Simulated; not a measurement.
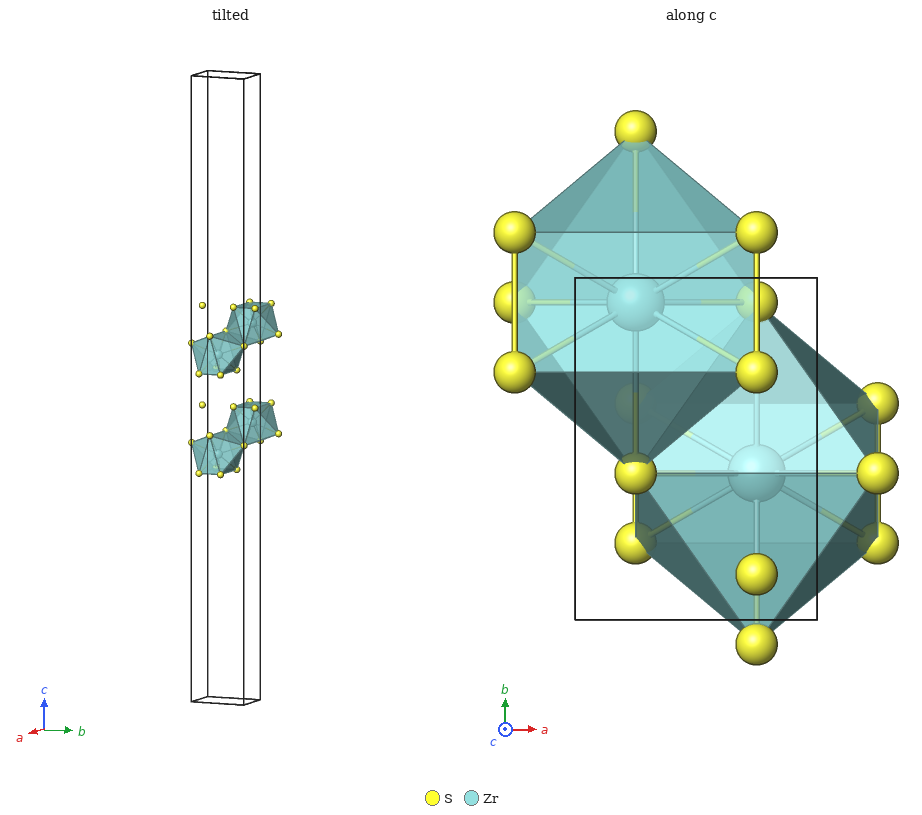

Structure drawing (polyhedral), viewed slightly off an axis and along the c axis. The box is the simulation cell; atoms on or close to its faces, edges and corners are drawn wherever they repeat. Some atoms of the next cells are drawn as well.

What can be read from this drawing?

- The material is ZrS₃.
- Content of the cell: 4 Zr, 12 S (Z = 4).
- Each Zr atom is coordinated by eight S. Some metal-metal contacts may not be counted.
- Coordination numbers (contacts within bonding distance): S 3 to 4 (mean 3.3). Some metal-metal contacts may not be counted.
- The contacts within bonding distance build ZrS3 layers parallel to (001).

The starting point was a structure based on an entry of the Materials Project, from which, or from its relaxed cell, a slab was cut. The atoms were relaxed in a fixed cell with DFT PBE+D3(BJ), scalar-relativistic, plane waves, PAW.

The PBE+D3(BJ) relaxation behind this (16 atoms in its input) needed 5.2 min (wall time) on 4 threads of Arm Neoverse V1, with a peak memory of 3.2 GiB. The host was shared with other jobs. The program was a development build.
